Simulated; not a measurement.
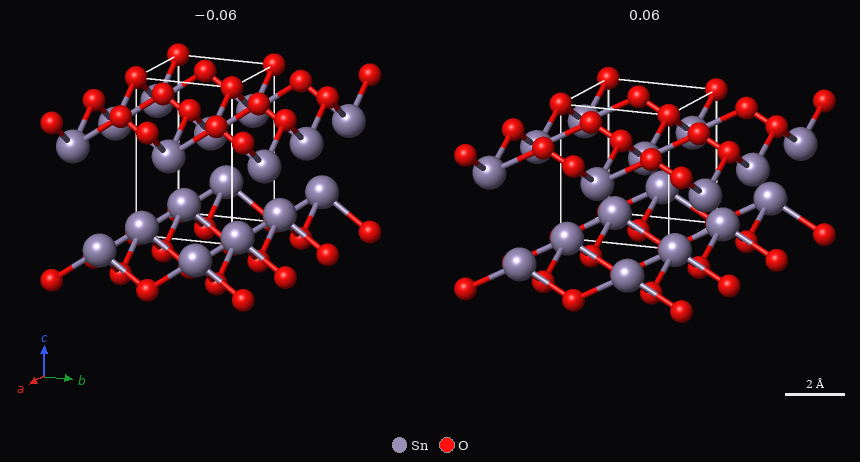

Crystalline SnO (set up in P4/nmm), under biaxial strain in the a–b plane (c and atoms relaxed), with energies (extrapolated to zero smearing) counted from the relaxed crystal, which is the row at zero. The picture shows the first and the last member. The picture is a ball-and-stick view of the cell of the calculation, repeated 3 × 2 × 1 with one cell outlined, seen slightly off an axis.

Computed with an electronic-structure code: DFT r2SCAN, scalar-relativistic, plane waves, PAW. (plane-wave cutoff 500 eV; k-point mesh 10 × 10 × 8; occupations gaussian; smearing width 0.01 eV; no spin polarisation; force threshold 0.008 eV/Å)

| strain | energy (meV/atom) | a (Å) | c (Å) | band gap (eV) |
| --- | --- | --- | --- | --- |
| −0.06 | 82.37 | 3.579 | 5.538 | 0.73 |
| −0.04 | 35.63 | 3.656 | 5.210 | 0.14 |
| −0.02 | 8.56 | 3.732 | 5.044 | 0.15 |
| 0.0 | 0.00 | 3.808 | 4.936 | 0.36 |
| 0.02 | ? | ? | ? | ? |
| 0.04 | 29.84 | 3.960 | 4.782 | 0.93 |
| 0.06 | 63.75 | 4.036 | 4.707 | 1.17 |

One row is withheld. What does the calculation give there?

Answer. A parabola through three neighbouring rows (0.0, 0.04, 0.06) gives, with Lagrange weights, (0.3333)(0.00) + (1.0000)(29.84) + (−0.3333)(63.75) = 8.59 meV/atom. The calculation gives 7.85 meV/atom (a = 3.884 Å, c = 4.855 Å). The estimate is 0.74 meV/atom too high. For the gap a parabola through the rows 0.0, 0.04, 0.06 gives 0.66 eV, and the calculation 0.65 eV (semilocal gaps, lower than measured ones as a rule). From the first member to the last: O–Sn 2.169 → 2.282 Å.

The whole series:

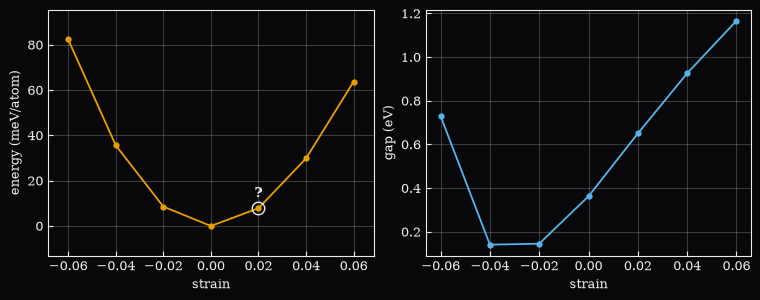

Each member starts from this one structure; whether another phase lies lower wasn't checked.

Limits of the set-up: layers or molecules are held without a dispersion correction, so any spacing between them is unreliable.

Wall-clock times with 4 atoms in the input, where recorded: r2SCAN single point, 21 s on one thread of Intel Xeon Platinum 8375C (Ice Lake); r2SCAN cell relaxation (6 runs), 86 s to 3.1 min each on one thread of Intel Xeon Platinum 8488C (Sapphire Rapids). Launch command: `dft run input.yaml --threads 1 --pin off --max-ram 2560MiB --backend cpu --events-out ev --progress --plain --runs-dir out`. The times give a sense of scale, and aren't a controlled comparison. The hosts were shared, and the program was a development build.
